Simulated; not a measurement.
Consider PaBr$_{3}$O.

```
CELL_PARAMETERS angstrom
17.15638 0.00000 0.00000
0.00000 3.92717 0.00000
-3.80167 0.00000 8.67281
ATOMIC_POSITIONS crystal
O 0.23100 0.50000 0.42100
O 0.73100 0.00000 0.42100
O 0.26900 0.00000 0.57900
O 0.76900 0.50000 0.57900
Pa 0.19600 0.00000 0.31510
Pa 0.69600 0.50000 0.31510
Pa 0.30400 0.50000 0.68490
Pa 0.80400 0.00000 0.68490
Br 0.33000 0.00000 0.24950
Br 0.83000 0.50000 0.24950
Br 0.17000 0.50000 0.75050
Br 0.67000 0.00000 0.75050
Br 0.11690 0.50000 0.06590
Br 0.61690 0.00000 0.06590
Br 0.38310 0.00000 0.93410
Br 0.88310 0.50000 0.93410
Br 0.04790 0.00000 0.35030
Br 0.54790 0.50000 0.35030
Br 0.45210 0.50000 0.64970
Br 0.95210 0.00000 0.64970
```

Space group C2/m; not relaxed (largest force 0.8 eV/Å).

Method: DFT, PAW plane waves, r2SCAN.

> What can the converged electron localisation function tell about the bonding?

Pa–Br (2.61 Å): the ELF is about 0.45 at the midpoint.
Pa–O (2.30 Å): the ELF peaks at about 0.85 in the valence shell of O, 0.6 Å from its nucleus, and drops to about 0.25 between the two atoms; no shared electron pair shows on this line.
Pa–Br (2.69 Å): the ELF is about 0.40 at the midpoint.

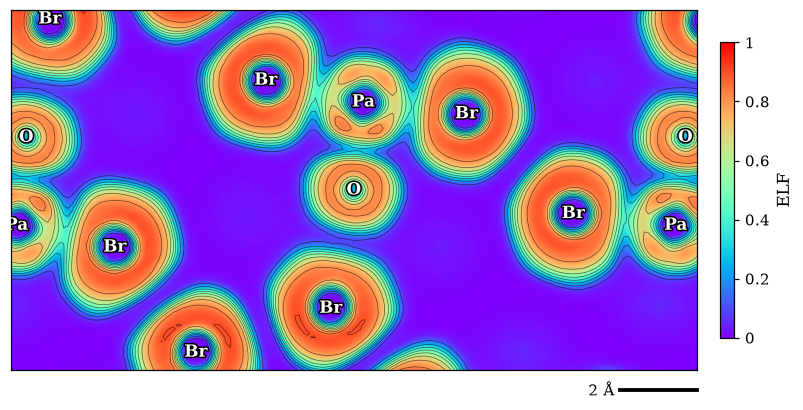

Computed electron localisation function on the (010) plane of the conventional cell. 

Timing: the run behind this (10 atoms in its input) took 2 min (wall time) on one thread (processor not recorded). The program was a development build.
